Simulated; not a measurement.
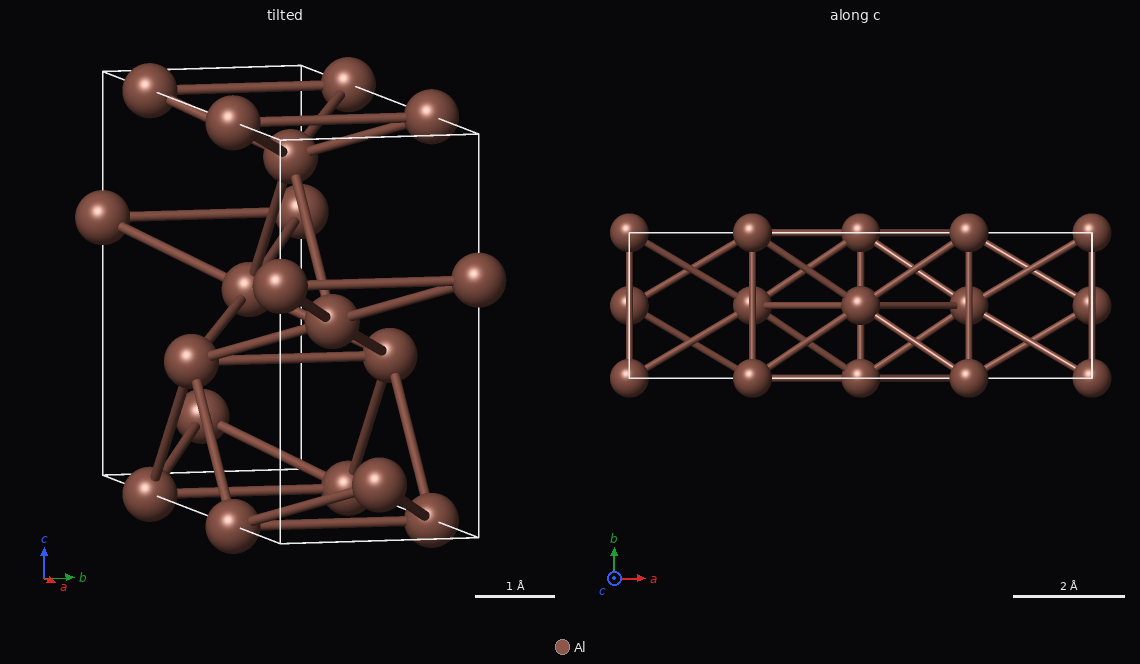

The image is a ball-and-stick drawing of a crystal, viewed slightly off an axis and along the c axis. The lines enclose the conventional unit cell; boundary atoms appear with their images.

Al, space group Amm2 (No. 38), a = 8.41 Å, b = 2.64 Å, c = 5.21 Å, α = 90.00°, β = 90.00°, γ = 90.00°.

Method: DFT PBE, scalar-relativistic, plane waves, PAW; a basis cut at 420 eV, k-points about 0.17 Å⁻¹ apart, Gaussian smearing of 0.1 eV, no spin polarisation.

Metal or not?

No gap: in this calculation bands cross the Fermi level.

State the hydrostatic pressure.

The computed pressure is 19.5 GPa (compressed: it would expand). The stress isn't hydrostatic: its largest component is 29.1 GPa in size.

The structure comes from a structure listed in the Materials Project. The cell was then strained or its atoms displaced on purpose. A calculation with the program used it as input.

At this level of theory the cell isn't at rest (compressed, at 20 GPa and forces up to 1.7 eV/Å), so its distances can differ from those at equilibrium, the more so the softer the solid.

Time and hardware: the PBE single point behind this (4 atoms in its input) took 17 s (wall time) on one thread (processor not recorded). The program was a development build.
